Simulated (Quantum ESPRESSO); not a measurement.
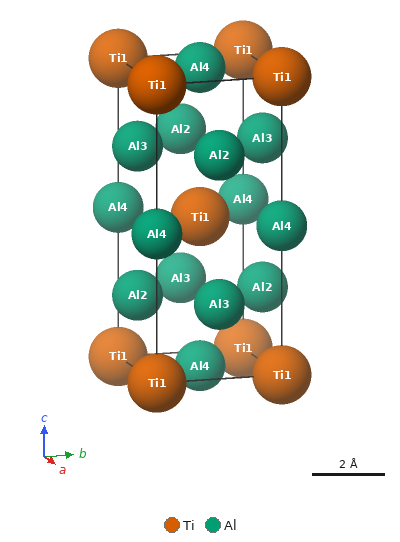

The structure as given in the input (spheres-only view of the cell 2 times as large as that of the calculation, set on its symmetry axes, seen slightly off an axis; atoms are numbered from 1 in the order of the input). An atom can appear more than once, as a periodic image.

**TiAl$_{3}$: geometry relaxation (part 1 of 2)**

- system: TiAl$_{3}$ (4 atoms in the cell)
- method: Kohn-Sham DFT of a periodic cell, PBEsol, GBRV 1.5 PBEsol, no spin polarisation (Quantum ESPRESSO 7.5)

The structure derives from a Materials Project entry.

Output
```
This program is part of the open-source Quantum ESPRESSO suite
     for quantum simulation of materials; please cite
         "P. Giannozzi et al., J. Phys.:Condens. Matter 21 395502 (2009);
         "P. Giannozzi et al., J. Phys.:Condens. Matter 29 465901 (2017);
         "P. Giannozzi et al., J. Chem. Phys. 152 154105 (2020);
          URL
     in publications or presentations arising from this work. More details at

     Message from routine setup:
     using ibrav=0 with symmetry is DISCOURAGED, use correct ibrav instead

     K-points division:     npool     =       2
     Subspace diagonalization in iterative solution of the eigenvalue problem:
     a serial algorithm will be used

     G-vector sticks info
     --------------------
     sticks:   dense  smooth     PW     G-vecs:    dense   smooth      PW
     Sum        2269    1135    361                44865    15815    2807

     Using Slab Decomposition

     bravais-lattice index     =            0
     lattice parameter (alat)  =       9.4592  a.u.
     unit-cell volume          =     388.9382 (a.u.)^3
     number of atoms/cell      =            4
     number of atomic types    =            2
     number of electrons       =        21.00
     number of Kohn-Sham states=           17
     kinetic-energy cutoff     =      45.0000  Ry
     charge density cutoff     =     360.0000  Ry
     scf convergence threshold =      8.0E-10
     mixing beta               =       0.5000
     number of iterations used =            8  plain     mixing
     energy convergence thresh.=      1.0E-05
     force convergence thresh. =      4.0E-04
     Exchange-correlation= SLA  PW   PSX  PSC
                           (   1   4  10   8   0   0   0)
     nstep                     =           40

     celldm(1)=   9.459226  celldm(2)=   0.000000  celldm(3)=   0.000000
     celldm(4)=   0.000000  celldm(5)=   0.000000  celldm(6)=   0.000000

     crystal axes: (cart. coord. in units of alat)
               a(1) = (  -0.366522   0.366522   0.855175 )
               a(2) = (   0.366522  -0.366522   0.855175 )
               a(3) = (   0.366522   0.366522  -0.855175 )

     reciprocal axes: (cart. coord. in units 2 pi/alat)
               b(1) = (  0.000000  1.364176  0.584676 )
               b(2) = (  1.364176  0.000000  0.584676 )
               b(3) = (  1.364176  1.364176  0.000000 )

     PseudoPot. # 1 for Ti read from file:
     ti_pbesol_v1.4.uspp.F.UPF
     Pseudo is Ultrasoft + core correction, Zval = 12.0
     Generated by new atomic code, or converted to UPF format
     Using radial grid of  851 points,  6 beta functions with:
                l(1) =   0
                l(2) =   0
                l(3) =   1
                l(4) =   1
                l(5) =   2
                l(6) =   2
     Q(r) pseudized with  6 coefficients,  rinner =    1.000   1.000   1.000
                                                       1.000   1.000

     PseudoPot. # 2 for Al read from file:
     al_pbesol_v1.uspp.F.UPF
     Pseudo is Ultrasoft + core correction, Zval =  3.0
     Generated by new atomic code, or converted to UPF format
     Using radial grid of  893 points,  3 beta functions with:
                l(1) =   0
                l(2) =   1
                l(3) =   2
     Q(r) pseudized with  8 coefficients,  rinner =    0.900   0.900   0.900
                                                       0.900   0.900

     atomic species   valence    mass     pseudopotential
     Ti               12.00    47.86700     Ti( 1.00)
     Al                3.00    26.98150     Al( 1.00)

     16 Sym. Ops., with inversion, found

   Cartesian axes

     site n.     atom                  positions (alat units)
         1        Ti     tau(   1) = (   0.0000000   0.0000000   0.0000000  )
         2        Al     tau(   2) = (   0.3665215   0.0000000   0.4275874  )
         3        Al     tau(   3) = (   0.0000000   0.3665215   0.4275874  )
         4        Al     tau(   4) = (   0.0000000   0.0000000   0.8551748  )

     number of k points=    40  Fermi-Dirac smearing, width (Ry)=  0.0037
                       cart. coord. in units 2pi/alat
        k(    1) = (   0.0000000   0.0000000   0.0000000), wk =   0.0058309
        k(    2) = (   0.1948823   0.1948823   0.0000000), wk =   0.0233236
        k(    3) = (   0.3897647   0.3897647   0.0000000), wk =   0.0233236
        k(    4) = (   0.5846470   0.5846470   0.0000000), wk =   0.0233236
        k(    5) = (   0.1948823   0.0000000   0.0835251), wk =   0.0466472
        k(    6) = (   0.3897647   0.1948823   0.0835251), wk =   0.0932945
        k(    7) = (   0.5846470   0.3897647   0.0835251), wk =   0.0932945
        k(    8) = (   0.7795294   0.5846470   0.0835251), wk =   0.0466472
        k(    9) = (   0.3897647   0.0000000   0.1670502), wk =   0.0466472
        k(   10) = (   0.5846470   0.1948823   0.1670502), wk =   0.0932945
        k(   11) = (   0.7795294   0.3897647   0.1670502), wk =   0.0932945
        k(   12) = (   0.1948823  -0.1948823   0.1670502), wk =   0.0466472
        k(   13) = (   0.5846470   0.0000000   0.2505753), wk =   0.0466472
        k(   14) = (   0.7795294   0.1948823   0.2505753), wk =   0.0932945
        k(   15) = (   0.9744117   0.3897647   0.2505753), wk =   0.0466472
        k(   16) = (   0.1948823  -0.3897647   0.2505753), wk =   0.0932945
        k(   17) = (   0.3897647   0.3897647   0.1670502), wk =   0.0466472
        k(   18) = (   0.5846470   0.5846470   0.1670502), wk =   0.0466472
        k(   19) = (  -0.0000000  -0.0000000   0.1670502), wk =   0.0116618
        k(   20) = (   0.5846470   0.3897647   0.2505753), wk =   0.0932945
        k(   21) = (   0.7795294   0.5846470   0.2505753), wk =   0.0466472
        k(   22) = (  -0.0000000  -0.1948823   0.2505753), wk =   0.0466472
        k(   23) = (  -0.0000000  -0.3897647   0.3341004), wk =   0.0466472
        k(   24) = (   0.1948823  -0.1948823   0.3341004), wk =   0.0466472
        k(   25) = (  -0.0000000   0.7795294  -0.1670502), wk =   0.0466472
        k(   26) = (  -1.1692941  -0.3897647  -0.1670502), wk =   0.0932945
        k(   27) = (   0.0000000   0.5846470  -0.0835251), wk =   0.0466472
        k(   28) = (   0.1948823   0.7795294  -0.0835251), wk =   0.0932945
        k(   29) = (  -0.9744117  -0.3897647  -0.0835251), wk =   0.0466472
        k(   30) = (  -0.0000000   0.3897647  -0.0000000), wk =   0.0233236
        k(   31) = (   0.1948823   0.5846470  -0.0000000), wk =   0.0466472
        k(   32) = (   0.3897647   0.7795294  -0.0000000), wk =   0.0466472
        k(   33) = (  -0.0000000  -0.0000000   0.3341004), wk =   0.0116618
        k(   34) = (  -0.0000000  -0.1948823   0.4176256), wk =   0.0466472
        k(   35) = (  -0.0000000   0.9744117  -0.0835251), wk =   0.0466472
        k(   36) = (  -1.1692941  -0.1948823  -0.0835251), wk =   0.0466472
        k(   37) = (   0.0000000   0.7795294  -0.0000000), wk =   0.0233236
        k(   38) = (   0.1948823   0.9744117  -0.0000000), wk =   0.0466472
        k(   39) = (  -0.0000000  -0.0000000   0.5011507), wk =   0.0116618
        k(   40) = (  -0.0000000   1.1692941  -0.0000000), wk =   0.0233236

     Dense  grid:    44865 G-vectors     FFT dimensions: (  60,  60,  60)

     Smooth grid:    15815 G-vectors     FFT dimensions: (  45,  45,  45)

     Check: negative core charge=   -0.000003

     Initial potential from superposition of free atoms

     starting charge      19.9929, renormalised to      21.0000

     negative rho (up, down):  9.648E-04 0.000E+00
     Starting wfcs are   22 randomized atomic wfcs

     Self-consistent Calculation

     iteration #  1     ecut=    45.00 Ry     beta= 0.50
     Davidson diagonalization with overlap
     ethr =  1.00E-02,  avg # of iterations =  4.3

     Threshold (ethr) on eigenvalues was too large:
     Diagonalizing with lowered threshold

     Davidson diagonalization with overlap
     ethr =  5.48E-04,  avg # of iterations =  2.2

     negative rho (up, down):  8.849E-04 0.000E+00

     total energy              =    -139.22139812 Ry
     estimated scf accuracy    <       0.12482492 Ry

     iteration #  2     ecut=    45.00 Ry     beta= 0.50
     Davidson diagonalization with overlap
     ethr =  5.94E-04,  avg # of iterations =  3.0

     negative rho (up, down):  7.034E-04 0.000E+00

     total energy              =    -139.21963449 Ry
     estimated scf accuracy    <       0.11141631 Ry

     iteration #  3     ecut=    45.00 Ry     beta= 0.50
     Davidson diagonalization with overlap
     ethr =  5.31E-04,  avg # of iterations =  2.1

     negative rho (up, down):  6.173E-04 0.000E+00

     total energy              =    -139.24265296 Ry
     estimated scf accuracy    <       0.02809446 Ry

     iteration #  4     ecut=    45.00 Ry     beta= 0.50
     Davidson diagonalization with overlap
     ethr =  1.34E-04,  avg # of iterations =  1.6

     negative rho (up, down):  5.535E-04 0.000E+00

     total energy              =    -139.24590492 Ry
     estimated scf accuracy    <       0.00060249 Ry

     iteration #  5     ecut=    45.00 Ry     beta= 0.50
     Davidson diagonalization with overlap
     ethr =  2.87E-06,  avg # of iterations =  5.2

     negative rho (up, down):  5.124E-04 0.000E+00

     total energy              =    -139.24604680 Ry
     estimated scf accuracy    <       0.00009888 Ry

     iteration #  6     ecut=    45.00 Ry     beta= 0.50
     Davidson diagonalization with overlap
     ethr =  4.71E-07,  avg # of iterations =  2.6

     negative rho (up, down):  5.115E-04 0.000E+00

     total energy              =    -139.24606427 Ry
     estimated scf accuracy    <       0.00002857 Ry

     iteration #  7     ecut=    45.00 Ry     beta= 0.50
     Davidson diagonalization with overlap
     ethr =  1.36E-07,  avg # of iterations =  1.8

     negative rho (up, down):  5.102E-04 0.000E+00

     total energy              =    -139.24606885 Ry
     estimated scf accuracy    <       0.00000016 Ry

     iteration #  8     ecut=    45.00 Ry     beta= 0.50
     Davidson diagonalization with overlap
     ethr =  7.52E-10,  avg # of iterations =  3.9

     negative rho (up, down):  5.102E-04 0.000E+00

     total energy              =    -139.24606895 Ry
     estimated scf accuracy    <       0.00000006 Ry

     iteration #  9     ecut=    45.00 Ry     beta= 0.50
     Davidson diagonalization with overlap
     ethr =  2.89E-10,  avg # of iterations =  1.4

     negative rho (up, down):  5.102E-04 0.000E+00

     total energy              =    -139.24606895 Ry
     estimated scf accuracy    <          7.4E-09 Ry

     iteration # 10     ecut=    45.00 Ry     beta= 0.50
     Davidson diagonalization with overlap
     ethr =  3.53E-11,  avg # of iterations =  2.5

     negative rho (up, down):  5.102E-04 0.000E+00

     End of self-consistent calculation

          k = 0.0000 0.0000 0.0000 (  2001 PWs)   bands (ev):

   -45.3851 -21.8239 -21.8239 -21.7690  -0.0434   7.2906   7.4844   9.0257
     9.3774   9.3774  11.5526  12.7237  12.7237  12.8520  13.7433  14.5647
    14.6955

          k = 0.1949 0.1949 0.0000 (  1987 PWs)   bands (ev):

   -45.3841 -21.8326 -21.8316 -21.7675   0.4207   7.3306   7.6821   8.3571
     8.6843   9.1808  10.1203  12.6440  13.0132  13.0375  14.1178  14.4662
    15.9980

          k = 0.3898 0.3898 0.0000 (  1950 PWs)   bands (ev):

   -45.3820 -21.8508 -21.8490 -21.7642   1.7577   6.9107   6.9718   7.8636
     8.1765   8.8466   9.0871  12.5660  12.9195  13.1163  13.8341  14.1158
    14.3050

          k = 0.5846 0.5846 0.0000 (  1976 PWs)   bands (ev):

   -45.3802 -21.8640 -21.8629 -21.7616   3.7457   6.1924   6.2066   6.5526
     7.9055   8.4118   9.3094  12.3225  12.8834  13.1582  13.5825  14.0455
    14.0567

          k = 0.1949 0.0000 0.0835 (  1993 PWs)   bands (ev):

   -45.3846 -21.8330 -21.8231 -21.7685   0.2315   6.6055   8.0545   8.5853
     9.0154   9.5473  10.9294  12.0771  12.7556  13.4360  14.1989  14.6952
    14.8435

          k = 0.3898 0.1949 0.0835 (  1978 PWs)   bands (ev):

   -45.3830 -21.8523 -21.8302 -21.7661   1.1408   6.1909   7.6429   7.9236
     8.8499   9.1623   9.6991  12.4541  12.7657  13.7937  14.3958  14.5499
    14.8106

          k = 0.5846 0.3898 0.0835 (  1972 PWs)   bands (ev):

   -45.3811 -21.8657 -21.8480 -21.7631   2.8391   5.2721   6.8142   7.7092
     8.2615   8.9417   9.2843  12.3024  12.7533  12.9530  13.8405  14.4461
    14.5017

          k = 0.7795 0.5846 0.0835 (  1980 PWs)   bands (ev):

   -45.3802 -21.8638 -21.8632 -21.7618   4.5056   5.0499   5.6202   7.2570
     7.5920   8.9657   9.3587  12.4586  12.6353  12.9156  13.8756  14.1317
    14.6531

          k = 0.3898 0.0000 0.1671 (  1988 PWs)   bands (ev):

   -45.3835 -21.8534 -21.8215 -21.7673   1.0373   5.6705   6.9319   8.1767
     9.5639   9.7926  10.5159  11.8942  12.8902  13.6773  14.3162  15.4594
    15.8358
```

Timing: the PBEsol relaxation behind this (4 atoms in its input) took 28 s of wall time on 2 MPI ranks of Arm Neoverse V1. Command: `OMP_NUM_THREADS=1 mpirun -n 2 pw.x -nk 2 -in pw.in > pw.out`. The host was shared, so the time is rough.
